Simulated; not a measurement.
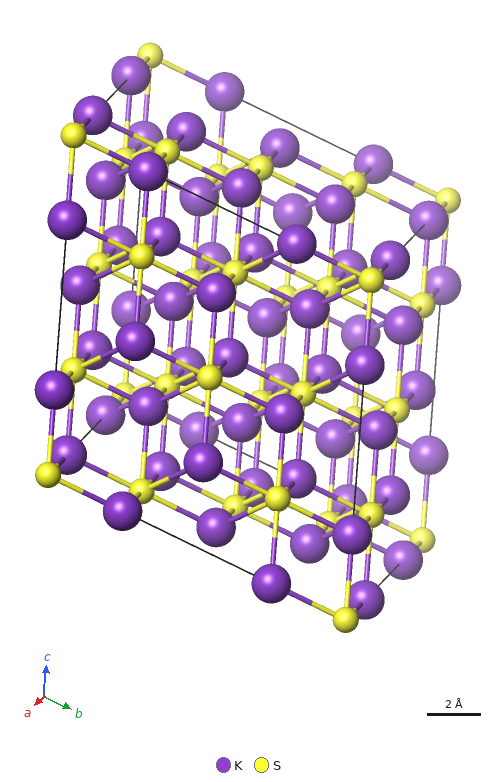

*The structure (ball-and-stick view of the cell of the calculation, seen slightly off an axis).*

## Single-point calculation of K2S

The run: single-point calculation of K2S (Fm-3m, 48 atoms in the cell). Method and program: DFT, LDA, plane waves, PAW, no spin polarisation.

The structure derives from a Materials Project entry.

### The program's output
```
Warning: basis.ecutwfc = 349.6663132609458 eV is below the records' recommended 420 eV, and the density's cutoff is lower with it unless basis.ecutrho_ratio is high enough to keep the records' density cutoff: compare with a run at a higher cutoff
band count auto-derived: 255 (N_el = 384.0; filled up to band 192; 240 by the electrons, moments and atoms)
Engine: dft, x86_64-unknown-linux-gnu
Pseudopotentials: kind: paw
Pseudopotential: K, paw, valence charge 9, recommended cutoff 420 eV (normal), K.paw
Pseudopotential: S, paw, valence charge 6, recommended cutoff 420 eV (normal), S.paw
Functional definition: SPW92
  exchange = slater_x
  correlation = pw_c
Crystal: 48 atoms, lattice volume = 1662.031 Å³
Basis set: ecut = 349.6663132609458 eV, 24643 PW (Γ), exchange–correlation on 160×160×160 points (8 copies of the dense FFT grid, shifted against one another)
Bands: 255, of which v1, the nominal top of the filled ones, is band 192 counted from 1 (191 counted from 0)
Symmetry: 768 space group operations
Space group: Fm-3m (ITA 225), of the structure as read, at distance tolerance 1.2e-4 Å
k-points: 2 of 8
Non-local potential: K, projectors of the file, l = 0: 3, l = 1: 2, l = 2: 2
Non-local potential: S, projectors of the file, l = 0: 2, l = 1: 2, l = 2: 2
PAW form: soft (Blöchl's): semilocal exchange-correlation on the pseudo side does not see the compensation charge
PAW frozen core: K, regenerated for the run's functional, and the local potential with it (the file was generated under x = pbe(κ = 0.804, μ = 0.2195149727645171), c = pbe(β = 0.06672455060314922))
PAW frozen core: S, regenerated for the run's functional, and the local potential with it (the file was generated under x = pbe(κ = 0.804, μ = 0.2195149727645171), c = pbe(β = 0.06672455060314922))
PAW one-centre angular grid: K, 110 points (default); XC on 64 Gauss nodes
PAW one-centre angular grid: S, 110 points (default); XC on 64 Gauss nodes
Initial density: superposition of atomic densities (neutral atoms: chi_scale 0, normalization atom), corrected by the library's trained network
Initial wavefunctions: pseudopotential atomic-orbital guess
Functional: x = slater, c = lda
SCF iter   1: F=—  HF=-61845.928591 eV  |F-HF|=—  |Δ(HF+E_count)|=         —  Δρ=5.09e-3  dr2=5.35e-1  ethr=1.77e-3  ⟨swp⟩=9.0  Hψ=2508  notcnv=0
preconditioner: auto → Resta (q_TF=auto, 2.137 Å⁻¹)  ε∞=2.4  [insulator: Δε(μ)=2.413 eV  Ē_g=13.615 eV  σ=0.200 eV  W_gap=0.99  n_scr=248 (ndim 8)  ℏωp=16.3 eV  f_vac=0.141  D(μ)=0.20/eV (n_scr^D=0)  ε∞_Penn≈2.4]
SCF iter   2: F=—  HF=-61845.800404 eV  |F-HF|=—  |Δ(HF+E_count)|=   1.28e-1  Δρ=2.48e-3  dr2=6.50e-2  ethr=1.39e-4  ⟨swp⟩=2.0  Hψ=681  notcnv=0
SCF iter   3: F=—  HF=-61845.780856 eV  |F-HF|=—  |Δ(HF+E_count)|=   1.95e-2  Δρ=7.88e-4  dr2=1.11e-2  ethr=1.69e-5  ⟨swp⟩=2.0  Hψ=830  notcnv=0
SCF iter   4: F=—  HF=-61845.778404 eV  |F-HF|=—  |Δ(HF+E_count)|=   2.45e-3  Δρ=1.06e-4  dr2=3.03e-4  ethr=2.88e-6  ⟨swp⟩=2.0  Hψ=576  notcnv=0
SCF iter   5: F=—  HF=-61845.778442 eV  |F-HF|=—  |Δ(HF+E_count)|=   3.82e-5  Δρ=3.34e-5  dr2=2.64e-5  ethr=7.89e-8  ⟨swp⟩=2.0  Hψ=541  notcnv=0
SCF iter   6: F=—  HF=-61845.779670 eV  |F-HF|=—  |Δ(HF+E_count)|=   1.23e-3  Δρ=5.02e-6  dr2=5.80e-7  ethr=6.86e-9  ⟨swp⟩=2.0  Hψ=614  notcnv=0
SCF iter   7: F=-61845.779671 eV  HF=-61845.779671 eV  |F-HF|=7.88e-9  |Δ(HF+E_count)|=   1.08e-6  Δρ=6.65e-7  dr2=5.94e-9  ethr=2.60e-11  ⟨swp⟩=8.5  Hψ=1996  notcnv=0
SCF 1 converged in 7 iterations: F = -61845.779671 eV  dr2 = 5.94e-9
  greatest PAW one-centre occupation: 0.985 electrons in one spin orbital (limit 2), on the K atom at site 31 (counted from 0), in its partial waves of l = 0
SCF converged after 7 iterations
Free energy (F): -61845.779671 eV
Harris-Foulkes:  -61845.779671 eV  (|F-HF|=7.88e-9)
Internal energy: -61845.729706 eV  (E = F + TS)
E sigma→0 (E₀):  -61845.754688 eV
Entropy (-TS):   -0.049965 eV (-1.041 meV/atom)
Fermi energy:    3.734718 eV
--- Per-component energies (eV) ---
  E_band       = -3760.957814
  E_kinetic    = 9820.362998
  E_local      = -22286.330005  (includes V_loc(G=0)·N_el)
  E_nonlocal   = 962.422044
  E_hartree    = 7721.534356
  E_xc         = -5794.659492
  E_vxc        = -6636.285743  (∫ρ·V_xc dr)
  E_paw        = -32865.978184  (= ΣΔE_a)
  E_vpaw       = -1064.198351  (= ΣTr[D̂ρ^β])
  E_aug_tail   = -0.000162  (compensation charges beyond the density's cutoff)
  E_ewald      = -19413.772421
  E_core_change = 10.691159  (= ΣΔE_core)
  E_smearing   = -0.049965  (= −TS)
  E_closure    = -0.000000  (closes the sum)
  Σ components = -61845.779671   (vs F -61845.779671, Δ=0.00e0)
--- Forces (eV/Å), atoms counted from 1 ---
  atom   1  K     -0.00000000     0.00000000     0.00000000
  atom   2  K      0.00000000    -0.00000000     0.00000000
  atom   3  K      0.00000000    -0.00000000     0.00000000
  atom   4  K      0.00000000    -0.00000000     0.00000000
  atom   5  K      0.00000000     0.00000000    -0.00000000
  atom   6  K      0.00000000     0.00000000    -0.00000000
  atom   7  K      0.00000000    -0.00000000     0.00000000
  atom   8  K      0.00000000     0.00000000    -0.00000000
  atom   9  K      0.00000000    -0.00000000    -0.00000000
  atom  10  K      0.00000000    -0.00000000     0.00000000
  atom  11  K      0.00000000    -0.00000000     0.00000000
  atom  12  K      0.00000000    -0.00000000    -0.00000000
  atom  13  K      0.00000000    -0.00000000     0.00000000
  atom  14  K      0.00000000     0.00000000    -0.00000000
  atom  15  K      0.00000000    -0.00000000     0.00000000
  atom  16  K      0.00000000     0.00000000     0.00000000
  atom  17  K     -0.00000000    -0.00000000     0.00000000
  atom  18  K     -0.00000000    -0.00000000     0.00000000
  atom  19  K     -0.00000000    -0.00000000     0.00000000
  atom  20  K     -0.00000000    -0.00000000     0.00000000
  atom  21  K     -0.00000000    -0.00000000     0.00000000
  atom  22  K     -0.00000000    -0.00000000     0.00000000
  atom  23  K     -0.00000000    -0.00000000     0.00000000
  atom  24  K     -0.00000000     0.00000000     0.00000000
  atom  25  K     -0.00000000    -0.00000000     0.00000000
  atom  26  K     -0.00000000     0.00000000    -0.00000000
  atom  27  K     -0.00000000     0.00000000     0.00000000
  atom  28  K     -0.00000000    -0.00000000     0.00000000
  atom  29  K     -0.00000000    -0.00000000    -0.00000000
  atom  30  K     -0.00000000    -0.00000000    -0.00000000
  atom  31  K      0.00000000     0.00000000    -0.00000000
  atom  32  K     -0.00000000    -0.00000000    -0.00000000
  atom  33  S     -0.00000000     0.00000000    -0.00000000
  atom  34  S      0.00000000    -0.00000000     0.00000000
  atom  35  S      0.00000000    -0.00000000     0.00000000
  atom  36  S     -0.00000000    -0.00000000    -0.00000000
  atom  37  S     -0.00000000     0.00000000     0.00000000
  atom  38  S     -0.00000000    -0.00000000     0.00000000
  atom  39  S      0.00000000    -0.00000000     0.00000000
  atom  40  S     -0.00000000    -0.00000000    -0.00000000
  atom  41  S      0.00000000    -0.00000000    -0.00000000
  atom  42  S      0.00000000    -0.00000000    -0.00000000
  atom  43  S      0.00000000    -0.00000000     0.00000000
  atom  44  S      0.00000000    -0.00000000     0.00000000
  atom  45  S     -0.00000000    -0.00000000    -0.00000000
  atom  46  S      0.00000000    -0.00000000     0.00000000
  atom  47  S     -0.00000000     0.00000000     0.00000000
  atom  48  S      0.00000000    -0.00000000     0.00000000
  max |Σ_I F_I| component: 4.45e-25 eV/Å
--- Stress (GPa, compression-positive) ---
       -2.040723       0.000000       0.000000
       -0.000000      -2.040723       0.000000
       -0.000000       0.000000      -2.040723
  P = ⅓ Tr σ = -2.0407 GPa (-20.407 kbar)
--- Band table (eV) ---
  k-point 0: bands = ["-26.7307", "-26.7307", "-26.7307", "-26.7307", "-26.7110", "-26.7110", "-26.7110", "-26.7110", "-26.7110", "-26.7110", "-26.7110", "-26.7110", "-26.7110", "-26.7110", "-26.7110", "-26.7110", "-26.6922", "-26.6922", "-26.6922", "-26.6922", "-26.6922", "-26.6922", "-26.6922", "-26.6922", "-26.6922", "-26.6922", "-26.6922", "-26.6922", "-26.6739", "-26.6739", "-26.6739", "-26.6739", "-10.6500", "-10.6500", "-10.6500", "-10.6500", "-10.6500", "-10.6500", "-10.6500", "-10.6500",
      "-10.6500", "-10.6500", "-10.6500", "-10.6500", "-10.5524", "-10.5524", "-10.5524", "-10.5524", "-10.5524", "-10.5524", "-10.5524", "-10.5524", "-10.5524", "-10.5524", "-10.5524", "-10.5524", "-10.5404", "-10.5404", "-10.5404", "-10.5404", "-10.5404", "-10.5404", "-10.5404", "-10.5404", "-10.5404", "-10.5404", "-10.5404", "-10.5404", "-10.5196", "-10.5196", "-10.5196", "-10.5196", "-10.5003", "-10.5003", "-10.5003", "-10.5003", "-10.5003", "-10.5003", "-10.5003", "-10.5003",
      "-10.3753", "-10.3753", "-10.3753", "-10.3753", "-10.3330", "-10.3330", "-10.3330", "-10.3330", "-10.3330", "-10.3330", "-10.3330", "-10.3330", "-10.3162", "-10.3162", "-10.3162", "-10.3162", "-10.3162", "-10.3162", "-10.3162", "-10.3162", "-10.3162", "-10.3162", "-10.3162", "-10.3162", "-10.3050", "-10.3050", "-10.3050", "-10.3050", "-10.3050", "-10.3050", "-10.3050", "-10.3050", "-10.3050", "-10.3050", "-10.3050", "-10.3050", "-10.2837", "-10.2837", "-10.2837", "-10.2837",
      "-10.2837", "-10.2837", "-10.2837", "-10.2837", "-10.2837", "-10.2837", "-10.2837", "-10.2837", "-7.2900", "-7.2900", "-7.2900", "-7.2900", "-7.1762", "-7.1762", "-7.1762", "-7.1762", "-7.1762", "-7.1762", "-7.1762", "-7.1762", "-7.1762", "-7.1762", "-7.1762", "-7.1762", "1.5666", "1.5666", "1.5666", "1.5666", "1.5666", "1.5666", "1.5666", "1.5666", "1.5666", "1.5666", "1.5666", "1.5666", "1.6553", "1.6553", "1.6553", "1.6553",
      "1.9894", "1.9894", "1.9894", "1.9894", "1.9894", "1.9894", "1.9894", "1.9894", "1.9894", "1.9894", "1.9894", "1.9894", "2.0417", "2.0417", "2.0417", "2.0417", "2.0417", "2.0417", "2.0417", "2.0417", "2.1347", "2.1347", "2.1347", "2.1347", "2.1347", "2.1347", "2.1347", "2.1347", "2.1347", "2.1347", "2.1347", "2.1347", "5.2941", "5.2941", "5.2941", "5.2941", "5.8779", "5.8779", "5.8779", "5.8779",
      "5.8779", "5.8779", "5.8779", "5.8779", "5.8779", "5.8779", "5.8779", "5.8779", "7.3784", "7.3784", "7.3784", "7.3784", "7.3784", "7.3784", "7.3784", "7.3784", "7.3784", "7.3784", "7.3784", "7.3784", "7.5314", "7.5314", "7.5314", "7.5314", "7.5314", "7.5314", "7.5314", "7.5314", "7.7740", "7.7740", "7.7740", "7.7740", "7.7740", "7.7740", "7.7740", "7.7740", "7.7740", "7.7740", "7.7740", "7.7740",
      "8.2224", "8.2224", "8.2224", "8.2224", "8.2224", "8.2224", "8.2224", "8.2224", "8.2224", "8.2224", "8.2224", "8.2224", "8.3413", "8.3413", "8.3413"]
  k-point 1: bands = ["-26.7388", "-26.7249", "-26.7249", "-26.7249", "-26.7249", "-26.7189", "-26.7113", "-26.7113", "-26.7113", "-26.7113", "-26.7108", "-26.7108", "-26.7055", "-26.7055", "-26.7055", "-26.7055", "-26.6976", "-26.6976", "-26.6976", "-26.6976", "-26.6923", "-26.6923", "-26.6923", "-26.6923", "-26.6920", "-26.6920", "-26.6843", "-26.6792", "-26.6792", "-26.6792", "-26.6792", "-26.6663", "-10.7175", "-10.7175", "-10.6724", "-10.6724", "-10.6724", "-10.6724", "-10.6698", "-10.6029",
      "-10.6029", "-10.5847", "-10.5847", "-10.5847", "-10.5847", "-10.5823", "-10.5823", "-10.5816", "-10.5816", "-10.5816", "-10.5816", "-10.5789", "-10.5789", "-10.5789", "-10.5789", "-10.5440", "-10.5440", "-10.5397", "-10.5397", "-10.5164", "-10.5164", "-10.5164", "-10.5164", "-10.5057", "-10.5057", "-10.5057", "-10.5057", "-10.4878", "-10.4831", "-10.4831", "-10.4831", "-10.4831", "-10.4386", "-10.4386", "-10.4386", "-10.4386", "-10.4380", "-10.4380", "-10.4380", "-10.4380",
      "-10.4222", "-10.4222", "-10.4222", "-10.4222", "-10.4218", "-10.4218", "-10.4218", "-10.4218", "-10.4032", "-10.4032", "-10.4032", "-10.4032", "-10.3885", "-10.3885", "-10.3885", "-10.3885", "-10.3636", "-10.3330", "-10.3330", "-10.3330", "-10.3330", "-10.3109", "-10.3109", "-10.3109", "-10.3109", "-10.3088", "-10.3088", "-10.2909", "-10.2909", "-10.2909", "-10.2909", "-10.2891", "-10.2891", "-10.2734", "-10.2715", "-10.2715", "-10.2715", "-10.2715", "-10.2636", "-10.2636",
      "-10.2539", "-10.2539", "-10.2478", "-10.2478", "-10.2478", "-10.2478", "-10.2320", "-10.2320", "-7.3506", "-7.2437", "-7.2437", "-7.2437", "-7.2437", "-7.1998", "-7.1998", "-7.1998", "-7.1998", "-7.1838", "-7.1655", "-7.1655", "-7.1655", "-7.1655", "-7.1526", "-7.1526", "1.4231", "1.5007", "1.5007", "1.5708", "1.5708", "1.5708", "1.5708", "1.5835", "1.5835", "1.5835", "1.5835", "1.7270", "1.7270", "1.7270", "1.7270", "1.8069",
      "1.8178", "1.8178", "1.8178", "1.8178", "2.0083", "2.0083", "2.0302", "2.0302", "2.0302", "2.0302", "2.0354", "2.0354", "2.0354", "2.0354", "2.0457", "2.0457", "2.0772", "2.0772", "2.0772", "2.0772", "2.1026", "2.1026", "2.1026", "2.1026", "2.1357", "2.1357", "2.1357", "2.1357", "2.1397", "2.1397", "2.1564", "2.1564", "4.6645", "5.5543", "5.5543", "5.6436", "5.7327", "5.7327", "5.7327", "5.7327",
      "5.8431", "5.8431", "5.8431", "5.8431", "6.2243", "6.2243", "6.2243", "6.2243", "7.0609", "7.0609", "7.0609", "7.0609", "7.1156", "7.1156", "7.1156", "7.1156", "7.2997", "7.2997", "7.3127", "7.4435", "7.4435", "7.4435", "7.4435", "7.4911", "7.5423", "7.5563", "7.7466", "7.7466", "7.7466", "7.7466", "7.8072", "7.8072", "7.8072", "7.8072", "7.8748", "7.8748", "7.8748", "7.8748", "7.9881", "7.9881",
      "7.9881", "7.9881", "8.1371", "8.1371", "8.2380", "8.2380", "8.2380", "8.2380", "8.3134", "8.4104", "8.4104", "8.4104", "8.4104", "8.7217", "8.7217"]
```

This output came from the following input.

### Input
```yaml
crystal:
  lattice:
    - [7.4620771428, 7.4620771428, 7.4620771428]
    - [-7.4620771428, 7.4620771428, -7.4620771428]
    - [-7.4620771428, -7.4620771428, 7.4620771428]
  atoms:
    - { symbol: K, position: [0.75, 0.0, 0.0] }
    - { symbol: K, position: [0.75, 0.75, 0.25] }
    - { symbol: K, position: [0.0, 0.75, 0.0] }
    - { symbol: K, position: [0.75, 0.5, 0.5] }
    - { symbol: K, position: [0.0, 0.5, 0.25] }
    - { symbol: K, position: [0.25, 0.5, 0.0] }
    - { symbol: K, position: [0.75, 0.25, 0.75] }
    - { symbol: K, position: [0.0, 0.25, 0.5] }
    - { symbol: K, position: [0.25, 0.25, 0.25] }
    - { symbol: K, position: [0.5, 0.25, 0.0] }
    - { symbol: K, position: [0.0, 0.0, 0.75] }
    - { symbol: K, position: [0.25, 0.0, 0.5] }
    - { symbol: K, position: [0.5, 0.0, 0.25] }
    - { symbol: K, position: [0.25, 0.75, 0.75] }
    - { symbol: K, position: [0.5, 0.75, 0.5] }
    - { symbol: K, position: [0.5, 0.5, 0.75] }
    - { symbol: K, position: [0.25, 0.0, 0.0] }
    - { symbol: K, position: [0.25, 0.75, 0.25] }
    - { symbol: K, position: [0.5, 0.75, 0.0] }
    - { symbol: K, position: [0.25, 0.5, 0.5] }
    - { symbol: K, position: [0.5, 0.5, 0.25] }
    - { symbol: K, position: [0.75, 0.5, 0.0] }
    - { symbol: K, position: [0.25, 0.25, 0.75] }
    - { symbol: K, position: [0.5, 0.25, 0.5] }
    - { symbol: K, position: [0.75, 0.25, 0.25] }
    - { symbol: K, position: [0.0, 0.25, 0.0] }
    - { symbol: K, position: [0.5, 0.0, 0.75] }
    - { symbol: K, position: [0.75, 0.0, 0.5] }
    - { symbol: K, position: [0.0, 0.0, 0.25] }
    - { symbol: K, position: [0.75, 0.75, 0.75] }
    - { symbol: K, position: [0.0, 0.75, 0.5] }
    - { symbol: K, position: [0.0, 0.5, 0.75] }
    - { symbol: S, position: [0.5, 0.25, 0.25] }
    - { symbol: S, position: [0.5, 0.0, 0.5] }
    - { symbol: S, position: [0.75, 0.0, 0.25] }
    - { symbol: S, position: [0.5, 0.75, 0.75] }
    - { symbol: S, position: [0.75, 0.75, 0.5] }
    - { symbol: S, position: [0.0, 0.75, 0.25] }
    - { symbol: S, position: [0.5, 0.5, 0.0] }
    - { symbol: S, position: [0.75, 0.5, 0.75] }
    - { symbol: S, position: [0.0, 0.5, 0.5] }
    - { symbol: S, position: [0.25, 0.5, 0.25] }
    - { symbol: S, position: [0.75, 0.25, 0.0] }
    - { symbol: S, position: [0.0, 0.25, 0.75] }
    - { symbol: S, position: [0.25, 0.25, 0.5] }
    - { symbol: S, position: [0.0, 0.0, 0.0] }
    - { symbol: S, position: [0.25, 0.0, 0.75] }
    - { symbol: S, position: [0.25, 0.75, 0.0] }
basis:
  ecutwfc: "25.7 Ry"
  xc_grid: 2
kpoints:
  mp_grid: { grid: [2, 2, 2], shift: [0.5, 0.5, 0.5] }
hamiltonian:
  xc: lda
scf:
  occupations: { method: fermi_dirac, width: 0.2 }
output:
  forces: true
  eigenvalues: true
  stress: true
```

Launched with:
```bash
dft run input.yaml --threads 4 --pin off --max-ram 6144MiB --backend cpu --events-out ev --progress --plain --runs-dir out
```

### Key numbers

```tsv
quantity	value
outcome	converged
space group (tolerance 0.01 Å)	Fm-3m (225)
electrons treated	384
free energy	−61845.7797 eV
Fermi energy	3.735 eV
gap on the k-point mesh	2.51 eV
pressure	−2.04 GPa
largest force (length of the vector)	under 0.001 eV/Å
hardware	4 threads of AMD EPYC (Zen 5), 16 GiB of memory available, shared host
wall time	4.1 s (CPU time 15 s)
peak memory	3 GiB
```

Settings noted for this run: hamiltonian.xc set to lda (from pbe); scf.occupations.method set to fermi_dirac (from gaussian); scf.occupations.width set to 0.2 (from 0.01); basis.ecutwfc set to 25.7 Ry (from 420). These settings are looser than, or depart from, a standard set-up, so the numbers are not reference values for this system. Warnings of the run: the cutoff is below the recommended one.
